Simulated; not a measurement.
**Si₄N (slab): density, localisation and related maps**

```yaml
crystal:
  lattice:
    - [3.83334, 0.00000, 0.00000]
    - [0.00000, 3.83334, 0.00000]
    - [0.00000, 0.00000, 21.10348]
  atoms:
    - { symbol: Si, position: [0.00000, 0.50000, 0.18954] }
    - { symbol: Si, position: [0.00000, 0.00000, 0.25376] }
    - { symbol: Si, position: [0.50000, 0.00000, 0.32071] }
    - { symbol: Si, position: [0.50000, 0.50000, 0.38399] }
    - { symbol: N, position: [0.62500, 0.75000, 0.52614] }
```

A point of a scan over the structure, not its minimum; not relaxed (largest force 0.4 eV/Å); PAW files of the earlier set (soft_1); spin-polarised.

Computed with DFT PBE+D3(BJ), scalar-relativistic, plane waves, PAW.

In a PAW calculation such maps are meaningful between the atoms, not at the nuclei.

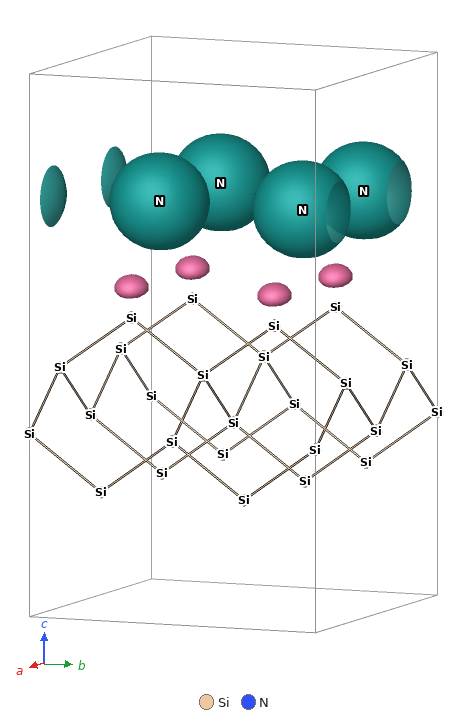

Figure 1. Isosurfaces of the spin density (up minus down) at +0.05 (teal) and −0.05 e/Å³ (pink), seen slightly off an axis. Sticks mark near contacts.

Q: Which atoms carry the moments, and with what signs?

A: The largest spin moments sit on N: +2.7 μB in one cell of 5 atoms, with smaller moments on other sites: Si (up to −0.06 μB): a single local moment. The cell of the calculation (5 atoms) carries 2.6 μB of net spin moment.

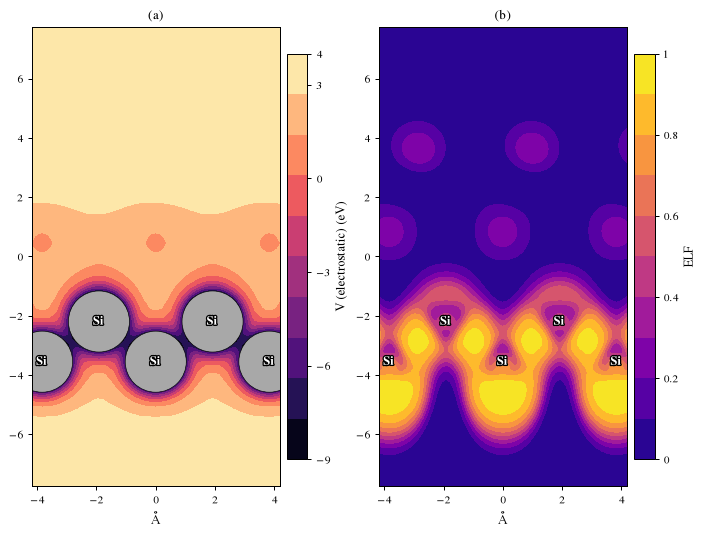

Figure 2. (a) electrostatic potential (local pseudopotential plus Hartree) felt by an electron; (b) electron localisation function on the (100) plane of the calculation cell, a cut from vacuum to vacuum. Grey discs cover the atomic cores in the potential map.

Q: What does the map show?

A: The section cuts through Si sites.
Si–Si (2.35 Å): the ELF peaks at about 0.95 between the atoms.
The ELF also peaks beside Si, away from the bonds: non-bonding electrons, paired or unpaired.
Outside the cores the potential energy rises away from the atoms and is highest in the vacuum; its zero is arbitrary.

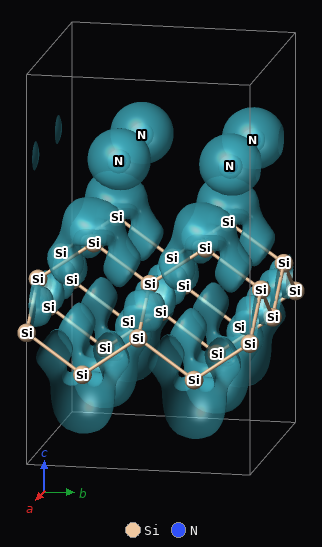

Figure 3. Isosurface of the ELF at 0.75 (cyan), seen slightly off an axis. Core shells and regions of very low density are left out. Sticks mark near contacts.

Q: What do the ELF domains correspond to?

A: At this value the surface marks out two regions between bonded Si–Si atoms, two regions on Si in which the atom's valence shell and bonds are merged and one region wrapped around N (its valence shell), counted in one cell of 5 atoms. Counts are for one cell; the picture repeats the cell along the surface. Along the contacts the grid gives the following. Si–Si (2.34 Å): the ELF peaks at about 0.95 between the atoms. Si–N (3.19 Å): the ELF peaks at about 0.95 in the valence shell of Si, 1.0 Å from its nucleus, and drops to about 0.15 between the two atoms.

Q: Does the calculation give a band gap?

A: It is metallic or semimetallic at this level of theory: no gap opens.

Run time: the PBE+D3(BJ) single point behind this (5 atoms in its input) took 37 s of wall time on one thread of Arm Neoverse V2, with a peak memory of 0.54 GiB. Launch command: `dft run input.yaml --threads 1 --pin off --max-ram 3072MiB --backend cpu --events-out ev --progress --plain --runs-dir out`. The host was shared, and the program was a development build.
